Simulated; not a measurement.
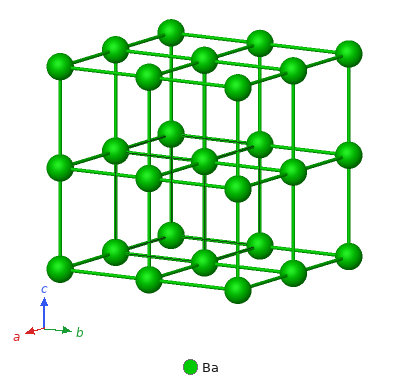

Ball-and-stick model, viewed from a general direction. One unit cell is drawn solid; the view covers 2×2×2 cells.

State composition, symmetry and coordination.

The element is barium. Strictly the space group is P4/mmm (No. 123, within 0.01 Å). It is a distorted form of a primitive cubic structure, space group Pm-3m (No. 221) within 0.25 Å: simple cubic (α-Po type). The cell holds one atom. Ba is coordinated by six Ba in an octahedral arrangement. The bonds build a three-dimensional framework.

It derives from a structure listed in the Materials Project. The cell was then strained or its atoms displaced on purpose. A calculation with the program used it as input.

Run time: the PBEsol single point behind this took 3.4 s (wall time) on one thread (processor not recorded). The program was a development build.
